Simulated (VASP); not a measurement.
# Geometry relaxation of WTe$_{2}$ (part 1 of 2)

- system: WTe$_{2}$ (Pmn2₁, 12 atoms in the cell)
- method: Kohn-Sham DFT of a periodic cell, PBE with D3(BJ), VASP PAW PBE potentials, recommended (VASP 6.6.1)

The structure derives from an entry of the Crystallography Open Database. The run did not end well.

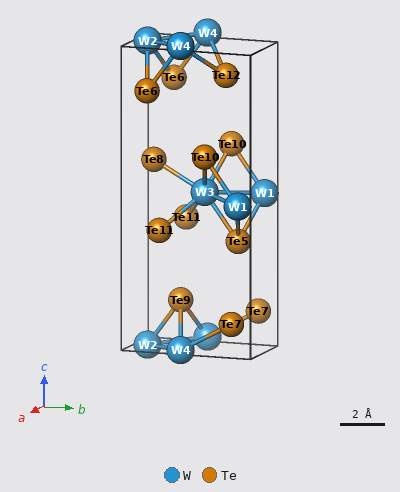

**Figure 1.** The structure as given in the input (ball-and-stick view of the cell of the calculation, seen slightly off an axis; atoms are numbered from 1 in the order of the input). Near neighbours in the crystal (not all of them lie inside the picture): W has 6 Te at 2.71 to 2.82 Å and 2 W at 2.86 Å; Te has 3 W at 2.71 to 2.82 Å.

### INCAR
```
SYSTEM = Te2W
ALGO = Fast
EDIFF = 1E-7
EDIFFG = -0.01
ENCUT = 600
GGA = PE
IBRION = 2
ISIF = 3
ISMEAR = -1
IVDW = 12
LASPH = .True.
LCHARG = .False.
LREAL = .False.
LWAVE = .False.
NELM = 60
NSW = 40
PREC = Accurate
SIGMA = 0.05
```

### KPOINTS
```
k-points
0
Gamma
  8 5 2
  0 0 0
```

### POSCAR
```
Te2W
1.0
    3.4960000000      0.0000000000      0.0000000000
    0.0000000000      6.2820000000      0.0000000000
    0.0000000000      0.0000000000     14.0700000000
W Te
4 8
Direct
    0.0000000000      0.9005000000      0.5000000000
    0.5000000000      0.0995000000      0.0000000000
    0.5000000000      0.5414000000      0.5149000000
    0.0000000000      0.4586000000      0.0149000000
    0.5000000000      0.8002000000      0.3600000000
    0.0000000000      0.1998000000      0.8600000000
    0.0000000000      0.8517000000      0.1107000000
    0.5000000000      0.1483000000      0.6107000000
    0.5000000000      0.3559000000      0.1551000000
    0.0000000000      0.6441000000      0.6551000000
    0.0000000000      0.2941000000      0.4035000000
    0.5000000000      0.7059000000      0.9035000000
```

Run on 1 thread of Intel Xeon (Sapphire Rapids), 256 GiB of memory available, shared host.

Command:
```bash
cat potpaw_PBE.64/W_sv/POTCAR potpaw_PBE.64/Te/POTCAR > POTCAR
mpirun -np 1 vasp_std > vasp.out
```

### OSZICAR
```
N       E                     dE             d eps       ncg     rms          rms(c)
DAV:   1     0.109635858394E+04    0.10964E+04   -0.56217E+04  4200   0.173E+03
DAV:   2     0.169980649388E+01   -0.10947E+04   -0.10708E+04  4382   0.422E+02
DAV:   3    -0.770264680463E+02   -0.78726E+02   -0.76842E+02  4436   0.102E+02
DAV:   4    -0.803458134852E+02   -0.33193E+01   -0.32882E+01  4570   0.195E+01
DAV:   5    -0.804591684288E+02   -0.11335E+00   -0.11317E+00  5074   0.376E+00    0.388E+01
RMM:   6    -0.784117928867E+02    0.20474E+01   -0.61251E+00  3931   0.940E+00    0.171E+01
RMM:   7    -0.779207728275E+02    0.49102E+00   -0.25276E+00  3929   0.511E+00    0.391E+00
RMM:   8    -0.779584375393E+02   -0.37665E-01   -0.77088E-01  4511   0.254E+00    0.172E+00
RMM:   9    -0.779464438845E+02    0.11994E-01   -0.15494E-01  3859   0.157E+00    0.534E-01
RMM:  10    -0.779472927001E+02   -0.84882E-03   -0.33286E-02  4781   0.608E-01    0.175E-01
RMM:  11    -0.779477363468E+02   -0.44365E-03   -0.82533E-03  4810   0.302E-01    0.142E-01
RMM:  12    -0.779477665302E+02   -0.30183E-04   -0.16623E-03  4700   0.146E-01    0.738E-02
RMM:  13    -0.779477541575E+02    0.12373E-04   -0.52795E-04  4197   0.887E-02    0.305E-02
RMM:  14    -0.779477634775E+02   -0.93200E-05   -0.17934E-04  5573   0.468E-02    0.160E-02
RMM:  15    -0.779477654392E+02   -0.19617E-05   -0.29451E-05  5142   0.129E-02    0.111E-02
RMM:  16    -0.779477648969E+02    0.54227E-06   -0.10492E-05  4425   0.789E-03    0.445E-03
RMM:  17    -0.779477658190E+02   -0.92204E-06   -0.28071E-06  3735   0.383E-03    0.219E-03
RMM:  18    -0.779477658791E+02   -0.60158E-07   -0.98568E-07  2954   0.187E-03
   1 F= -.84152632E+02 E0= -.84142946E+02  d E =-.841526E+02
       N       E                     dE             d eps       ncg     rms          rms(c)
DAV:   1    -0.780481645593E+02   -0.10040E+00   -0.52395E+00  4148   0.145E+01    0.426E+00
RMM:   2    -0.778955807124E+02    0.15258E+00   -0.69509E-01  4205   0.384E+00    0.104E+00
RMM:   3    -0.778667955746E+02    0.28785E-01   -0.10466E-01  4071   0.142E+00    0.497E-01
RMM:   4    -0.778653678651E+02    0.14277E-02   -0.39008E-02  4094   0.716E-01    0.648E-01
RMM:   5    -0.778660041445E+02   -0.63628E-03   -0.64874E-03  3963   0.361E-01    0.259E-01
RMM:   6    -0.778650572289E+02    0.94692E-03   -0.60611E-03  3820   0.333E-01    0.689E-02
RMM:   7    -0.778652406039E+02   -0.18337E-03   -0.25009E-03  4434   0.176E-01    0.134E-01
RMM:   8    -0.778652564913E+02   -0.15887E-04   -0.41722E-04  5071   0.813E-02    0.137E-01
RMM:   9    -0.778651985771E+02    0.57914E-04   -0.10255E-04  4317   0.459E-02    0.657E-02
RMM:  10    -0.778651890269E+02    0.95502E-05   -0.49202E-05  4307   0.272E-02    0.292E-02
RMM:  11    -0.778651886486E+02    0.37837E-06   -0.12505E-05  5380   0.123E-02    0.282E-02
RMM:  12    -0.778651884107E+02    0.23786E-06   -0.13099E-05  4533   0.911E-03    0.253E-02
RMM:  13    -0.778651878078E+02    0.60295E-06   -0.71043E-06  4036   0.102E-02    0.959E-03
RMM:  14    -0.778651866219E+02    0.11858E-05   -0.11789E-06  3676   0.420E-03    0.472E-03
RMM:  15    -0.778651867831E+02   -0.16118E-06   -0.57146E-07  3046   0.212E-03    0.365E-03
RMM:  16    -0.778651867963E+02   -0.13180E-07   -0.87492E-08  2171   0.933E-04
   2 F= -.84169251E+02 E0= -.84159722E+02  d E =-.166195E-01
       N       E                     dE             d eps       ncg     rms          rms(c)
DAV:   1    -0.778773471848E+02   -0.12160E-01   -0.53443E-02  4464   0.147E+00    0.425E-01
RMM:   2    -0.778757994006E+02    0.15478E-02   -0.74600E-03  4231   0.392E-01    0.102E-01
RMM:   3    -0.778754921534E+02    0.30725E-03   -0.10959E-03  4104   0.141E-01    0.496E-02
RMM:   4    -0.778754696375E+02    0.22516E-04   -0.42634E-04  4090   0.738E-02    0.636E-02
RMM:   5    -0.778754747683E+02   -0.51307E-05   -0.71695E-05  4087   0.346E-02    0.223E-02
RMM:   6    -0.778754633635E+02    0.11405E-04   -0.59606E-05  3805   0.320E-02    0.821E-03
RMM:   7    -0.778754646349E+02   -0.12714E-05   -0.21999E-05  4430   0.183E-02    0.123E-02
RMM:   8    -0.778754655212E+02   -0.88632E-06   -0.49569E-06  4869   0.849E-03    0.143E-02
RMM:   9    -0.778754654662E+02    0.55032E-07   -0.75533E-07  3593   0.376E-03
   3 F= -.84169474E+02 E0= -.84159932E+02  d E =-.168424E-01
       N       E                     dE             d eps       ncg     rms          rms(c)
DAV:   1    -0.778800945461E+02   -0.46290E-02   -0.62694E-01  3996   0.420E+00    0.544E-01
RMM:   2    -0.778794413137E+02    0.65323E-03   -0.45882E-02  4202   0.105E+00    0.242E-01
RMM:   3    -0.778790105312E+02    0.43078E-03   -0.85923E-03  3853   0.381E-01    0.231E-01
RMM:   4    -0.778790084725E+02    0.20588E-05   -0.16716E-03  4806   0.154E-01    0.156E-01
RMM:   5    -0.778789489376E+02    0.59535E-04   -0.49300E-04  4124   0.856E-02    0.191E-02
```

### Parts of OUTCAR
```
SYSTEM = Te2W
   EDIFF = 1E-7
   EDIFFG = -0.01
   ENCUT = 600
   GGA = PE
   IBRION = 2
   ISIF = 3
   ISMEAR = -1
   IVDW = 12
   LASPH = .True.
   LREAL = .False.
   NELM = 60
   NSW = 40
   PREC = Accurate
 IVDW          = 12
 VDW_S6        =  1.00000000  s6, scaling of the dipole-dipole dispersion
 VDW_S8        =  0.78750002  s8, scaling of the dipole-quadrupole dispersion
 VDW_A1        =  0.42890000  a1, scaling of the critical radii
 VDW_A2        =  4.44070005  a2, offset of the critical radii
 VDW_RADIUS    = 50.20216178  two-body interaction cutoff (in Angstroms)
 VDW_CNRADIUS  = 21.16708996  CN, coordination number cutoff (in Angstroms)

 ion  position               nearest neighbor table
   1  0.000  0.901  0.500-   5 2.71   5 2.71  10 2.71   8 2.81   8 2.81  11 2.82   3 2.86   3 2.86

   2  0.500  0.099  0.000-   6 2.71   6 2.71   9 2.71   7 2.81   7 2.81  12 2.82   4 2.86   4 2.86

   3  0.500  0.541  0.515-  10 2.71  10 2.71   5 2.72   8 2.81  11 2.82  11 2.82   1 2.86   1 2.86

   4  0.000  0.459  0.015-   9 2.71   9 2.71   6 2.72   7 2.81  12 2.82  12 2.82   2 2.86   2 2.86

   5  0.500  0.800  0.360-   1 2.71   1 2.71   3 2.72  11 3.61  11 3.61  11 3.68  11 3.68
   6  0.000  0.200  0.860-   2 2.71   2 2.71   4 2.72  12 3.61  12 3.61  12 3.68  12 3.68
   7  0.000  0.852  0.111-   2 2.81   2 2.81   4 2.81  12 3.52  12 3.52   9 3.63   9 3.63   9 3.67
                             9 3.67
   8  0.500  0.148  0.611-   1 2.81   1 2.81   3 2.81  11 3.52  11 3.52  10 3.63  10 3.63  10 3.67
                            10 3.67
   9  0.500  0.356  0.155-   2 2.71   4 2.71   4 2.71   7 3.63   7 3.63   7 3.67   7 3.67
  10  0.000  0.644  0.655-   1 2.71   3 2.71   3 2.71   8 3.63   8 3.63   8 3.67   8 3.67
  11  0.000  0.294  0.404-   3 2.82   3 2.82   1 2.82   8 3.52   8 3.52   5 3.61   5 3.61   5 3.68
                             5 3.68
  12  0.500  0.706  0.904-   4 2.82   4 2.82   2 2.82   7 3.52   7 3.52   6 3.61   6 3.61   6 3.68
                             6 3.68

  LATTYP: Found a simple orthorhombic cell.
 ALAT       =     3.4960000000
 B/A-ratio  =     1.7969107551
 C/A-ratio  =     4.0245995423

  Lattice vectors:

 A1 = (   3.4960000000,   0.0000000000,   0.0000000000)
 A2 = (   0.0000000000,   6.2820000000,   0.0000000000)
 A3 = (   0.0000000000,   0.0000000000,  14.0700000000)

Analysis of symmetry for initial positions (statically):
=====================================================================
 Subroutine PRICEL returns:
 Original cell was already a primitive cell.

 Routine SETGRP: Setting up the symmetry group for a
 simple orthorhombic supercell.

 Subroutine GETGRP returns: Found  4 space group operations
 (whereof  2 operations were pure point group operations)
 out of a pool of  8 trial point group operations.

The static configuration has the point symmetry C_1h.
 The point group associated with its full space group is C_2v.

Analysis of symmetry for dynamics (positions and initial velocities):
=====================================================================
 Subroutine PRICEL returns:
 Original cell was already a primitive cell.

 Routine SETGRP: Setting up the symmetry group for a
 simple orthorhombic supercell.

 Subroutine GETGRP returns: Found  4 space group operations
 (whereof  2 operations were pure point group operations)
 out of a pool of  8 trial point group operations.

The dynamic configuration has the point symmetry C_1h.
 The point group associated with its full space group is C_2v.

 Subroutine INISYM returns: Found  4 space group operations
 (whereof  2 operations are pure point group operations),
 and found     1 'primitive' translations

----------------------------------------------------------------------------------------

                                     Primitive cell

  volume of cell :     309.0035

  direct lattice vectors                    reciprocal lattice vectors
     3.496000000  0.000000000  0.000000000     0.286041190  0.000000000  0.000000000
     0.000000000  6.282000000  0.000000000     0.000000000  0.159184973  0.000000000
     0.000000000  0.000000000 14.070000000     0.000000000  0.000000000  0.071073205

  length of vectors
     3.496000000  6.282000000 14.070000000     0.286041190  0.159184973  0.071073205

  position of ions in fractional coordinates (direct lattice)
     0.000000000  0.900500000  0.500000000
     0.500000000  0.099500000  0.000000000
     0.500000000  0.541400000  0.514900000
     0.000000000  0.458600000  0.014900000
     0.500000000  0.800200000  0.360000000
     0.000000000  0.199800000  0.860000000
     0.000000000  0.851700000  0.110700000
     0.500000000  0.148300000  0.610700000
     0.500000000  0.355900000  0.155100000
     0.000000000  0.644100000  0.655100000
     0.000000000  0.294100000  0.403500000
     0.500000000  0.705900000  0.903500000

  ion indices of the primitive-cell ions
   primitive index   ion index
                 1           1
                 2           2
                 3           3
                 4           4
                 5           5
                 6           6
                 7           7
                 8           8
                 9           9
                10          10
                11          11
                12          12

----------------------------------------------------------------------------------------

 KPOINTS: k-points

Automatic generation of k-mesh.
 Grid dimensions read from file:
 generate k-points for:    8    5    2

 Generating k-lattice:

  Cartesian coordinates                     Fractional coordinates (reciprocal lattice)
     0.035755149  0.000000000  0.000000000     0.125000000  0.000000000  0.000000000
     0.000000000  0.031836995  0.000000000     0.000000000  0.200000000  0.000000000
     0.000000000  0.000000000  0.035536603     0.000000000  0.000000000  0.500000000

  Length of vectors
     0.035755149  0.031836995  0.035536603

  Shift w.r.t. Gamma in fractional coordinates (k-lattice)
     0.000000000  0.000000000  0.000000000

 Subroutine IBZKPT returns following result:
 ===========================================

 Found     30 irreducible k-points:

 Following reciprocal coordinates:
            Coordinates               Weight
  0.000000  0.000000  0.000000      1.000000
  0.125000  0.000000  0.000000      2.000000
  0.250000  0.000000  0.000000      2.000000
  0.375000  0.000000  0.000000      2.000000
  0.500000  0.000000  0.000000      1.000000
  0.000000  0.200000  0.000000      2.000000
  0.125000  0.200000  0.000000      4.000000
  0.250000  0.200000  0.000000      4.000000
  0.375000  0.200000  0.000000      4.000000
  0.500000  0.200000  0.000000      2.000000
  0.000000  0.400000  0.000000      2.000000
  0.125000  0.400000  0.000000      4.000000
  0.250000  0.400000  0.000000      4.000000
  0.375000  0.400000  0.000000      4.000000
  0.500000  0.400000  0.000000      2.000000
  0.000000  0.000000  0.500000      1.000000
  0.125000  0.000000  0.500000      2.000000
  0.250000  0.000000  0.500000      2.000000
  0.375000  0.000000  0.500000      2.000000
  0.500000  0.000000  0.500000      1.000000
  0.000000  0.200000  0.500000      2.000000
  0.125000  0.200000  0.500000      4.000000
  0.250000  0.200000  0.500000      4.000000
  0.375000  0.200000  0.500000      4.000000
 [... further k-points ...]
   k-points           NKPTS =     30   k-points in BZ     NKDIM =     30   number of bands    NBANDS=     62
   number of dos      NEDOS =    301   number of ions     NIONS =     12
   total plane-waves  NPLWV = 156800
   dimension x,y,z NGX =    28 NGY =   50 NGZ =  112
   dimension x,y,z NGXF=    56 NGYF=  100 NGZF=  224
   ions per type =               4   8
   NGX,Y,Z   is equivalent  to a cutoff of  13.31, 13.23, 13.23 a.u.
   NGXF,Y,Z  is equivalent  to a cutoff of  26.63, 26.46, 26.47 a.u.
 SYSTEM =  Te2W
   PREC   = accura    normal or accurate (medium, high low for compatibility)
   ISTART =      0    job   : 0-new  1-cont  2-samecut
   ICHARG =      2    charge: 1-file 2-atom 10-const
   ISPIN  =      1    spin polarized calculation?
   LNONCOLLINEAR =      F non collinear calculations
   LSORBIT =      F    spin-orbit coupling
   LASPH  =      T    aspherical Exc in radial PAW
   ENCUT  =  600.0 eV  44.10 Ry    6.64 a.u.   6.98 12.55 28.10*2*pi/ulx,y,z
   NELM   =     60;   NELMIN=  2; NELMDL= -5     # of ELM steps
   EDIFF  = 0.1E-06   stopping-criterion for ELM
   LREAL  =      F    real-space projection
   EDIFFG = -.1E-01   stopping-criterion for IOM
   NSW    =     40    number of steps for IOM
   IBRION =      2    ionic relax: 0-MD 1-quasi-New 2-CG
   NFREE  =      1    steps in history (QN), initial steepest desc. (CG)
   ISIF   =      3    stress and relaxation
   ISYM   =      2    0-nonsym 1-usesym 2-fastsym
   POTIM  = 0.5000    time-step for ionic-motion
   TEBEG  =    0.0;   TEEND  =   0.0 temperature during run
   PSTRESS=    0.0 pullay stress
   NELECT =     104.0000    total number of electrons
   NUPDOWN=      -1.0000    fix difference up-down
   EMIN   =  10.00;   EMAX   =-10.00  energy-range for DOS
   EFERMI =   0.00;   METHOD = LEGACY
   ISMEAR =    -1;   SIGMA  =   0.05  broadening in eV -4-tet -1-fermi 0-gaus
   EFERMI_NEDOS =   21; number of points for ismear=-14 and -15
   IALGO  =     68    algorithm
   IMIX   =      4    mixing-type and parameters
     AMIX     =   0.40;   BMIX     =  1.00
     AMIX_MAG =   1.60;   BMIX_MAG =  1.00
  volume/ion in A,a.u.               =      25.75       173.77
  Fermi-wavevector in a.u.,A,eV,Ry     =   1.138758  2.151941 17.643626  1.296770
  Thomas-Fermi vector in A             =   2.275462
   LORBIT       =      0    0 simple, 1 ext, 2 COOP (PROOUT), +10 PAW based schemes
   GGA     = PE    functional components
   LHFCALC =     F    Hartree Fock is set to
   AEXX    =    0.0000 exact exchange contribution
   IVDW    =    12    specifies the selected vdW correction
   LEPSILON=     F    determine dielectric tensor
   LRPA    =     F    only Hartree local field effects (RPA)
 conjugate gradient relaxation of ions
 non-spin polarized calculation
 RMM-DIIS sequential band-by-band and
  energy-cutoff  :      600.00
  volume of cell :      309.00
 maximum number of plane-waves:     10356
 NGX is ok and might be reduce to    28
   NGX = 13   NGY = 25   NGZ = 57

--------------------------------------- Ionic step        1  -------------------------------------------

 number of electron     103.9999989 magnetization

 Free energy of the ion-electron system (eV)
  ---------------------------------------------------
  ext. energy  EPLUGINS =         0.00000000
  ---------------------------------------------------
  free energy    TOTEN  =       -77.94776588 eV

  energy without entropy =      -77.92839415  energy(sigma->0) =      -77.93808001

------------------------ aborting loop because EDIFF is reached ----------------------------------------

 Edisp (eV)   -6.20487

 E8    (eV) :    -2.9361

  FORCE on cell =-STRESS in cart. coord.  units (eV):
  Direction    XX          YY          ZZ          XY          YZ          ZX
  --------------------------------------------------------------------------------------
  -------------------------------------------------------------------------------------
  Total      -1.90971    -1.39008    -0.60048     0.00000     0.00000     0.00000
  in kB      -9.90183    -7.20754    -3.11346     0.00000     0.00000     0.00000
  external pressure =       -6.74 kB  Pullay stress =        0.00 kB

 VOLUME and BASIS-vectors are now :
 -----------------------------------------------------------------------------
  energy-cutoff  :      600.00
  volume of cell :      309.00
      direct lattice vectors                 reciprocal lattice vectors
     3.496000000  0.000000000  0.000000000     0.286041190  0.000000000  0.000000000
     0.000000000  6.282000000  0.000000000     0.000000000  0.159184973  0.000000000
     0.000000000  0.000000000 14.070000000     0.000000000  0.000000000  0.071073205

 POSITION                                       TOTAL-FORCE (eV/Angst)
 -----------------------------------------------------------------------------------
      0.00000      5.65694      7.03500         0.000000     -0.091795     -0.026539
      1.74800      0.62506      0.00000         0.000000      0.091795     -0.026539
      1.74800      3.40107      7.24464         0.000000      0.129098      0.014815
      0.00000      2.88093      0.20964         0.000000     -0.129098      0.014815
      1.74800      5.02686      5.06520         0.000000      0.029276     -0.236441
      0.00000      1.25514     12.10020         0.000000     -0.029276     -0.236441
      0.00000      5.35038      1.55755         0.000000      0.011011      0.092657
      1.74800      0.93162      8.59255         0.000000     -0.011011      0.092657
      1.74800      2.23576      2.18226         0.000000      0.046036      0.202946
      0.00000      4.04624      9.21726         0.000000     -0.046036      0.202946
      0.00000      1.84754      5.67725         0.000000     -0.006669     -0.047438
      1.74800      4.43446     12.71225         0.000000      0.006669     -0.047438
```

Time and hardware: the PBE+D3(BJ) cell relaxation behind this (12 atoms in its input) was stopped at its time limit after 56 min of wall time on one MPI rank of Intel Xeon Platinum 8488C (Sapphire Rapids). The machine was shared with other jobs, which can slow a run.
